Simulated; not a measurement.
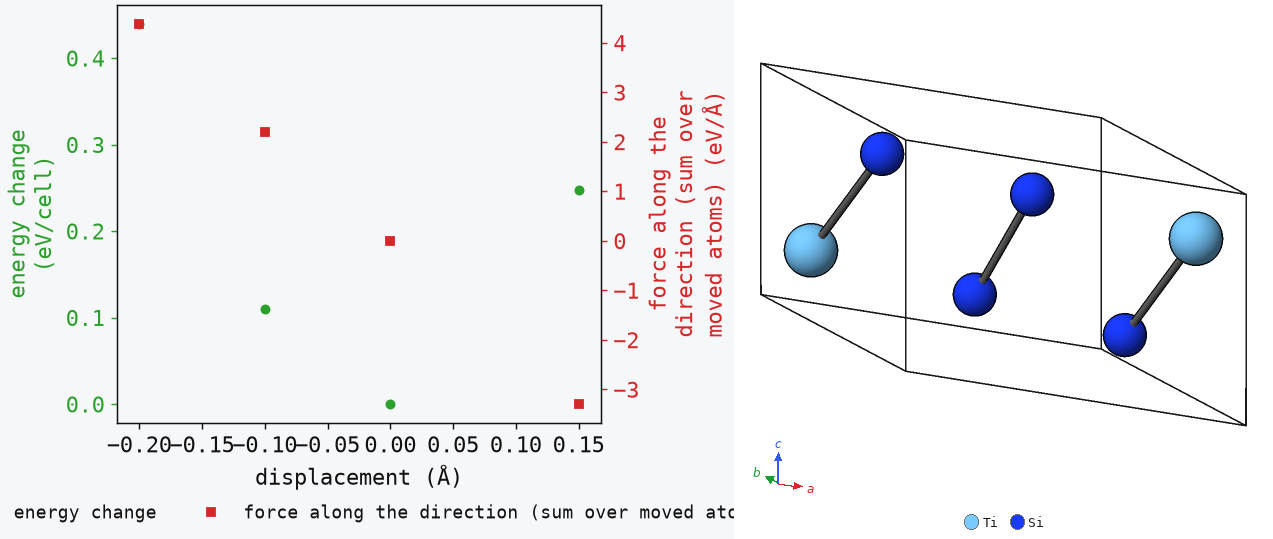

The figure shows the energy change and force along the direction (sum over moved atoms) against displacement for TiSi₂, space group Cmcm (No. 63). The cell is drawn beside the plot.

The given structure:
```xyz
6
Lattice="1.7738 -6.7803 0.0000 1.7738 6.7803 0.0000 0.0000 0.0000 3.5792" Properties=species:S:1:pos:R:3 pbc="T T T"
Ti    1.7738   -5.3811    2.6844
Ti    1.7738    5.3811    0.8948
Si    1.7738   -0.8021    2.6844
Si    1.7738    0.8021    0.8948
Si    1.7738    3.3925    2.6844
Si    1.7738   -3.3925    0.8948
```

Method: all atoms of one element of a crystal moved along a line, all else fixed, by plane-wave density functional theory with PAW datasets, free energies less that of the undisturbed cell; scalar-relativistic. Level: PBE, no spin polarisation.

| setting | value |
| --- | --- |
| wave cutoff | 420 eV |
| k mesh | 14×14×14 |
| occupations | Gaussian |
| smearing width | 0.15 eV |
| k shift | (0, 0, 0) (mesh steps) |
| start | relaxed |
| moved element | Si |
| direction | (0, 0, 1) (Cartesian unit vector) |

### Does the undistorted structure sit at the bottom of the curve?

Yes: the energy rises on both sides of the starting structure, which is therefore a minimum along this path.

### Read off the course of the force along the direction (sum over moved atoms).

It falls from 4.39 eV/Å at displacement −0.20 Å to −3.30 eV/Å at 0.15 Å, and changes sign near 0.00 Å.

Time and hardware: 4 of the runs behind this (PBE single point; inputs of 6 atoms) needed 23 to 37 s of wall time each, on one thread of AMD EPYC 9R45 (Zen 5). Launch command: `dft run input.yaml --threads 1 --pin off --max-ram 2560MiB --backend cpu --events-out ev --progress --plain --runs-dir out`. The hosts were shared with other jobs. The program was a development build.
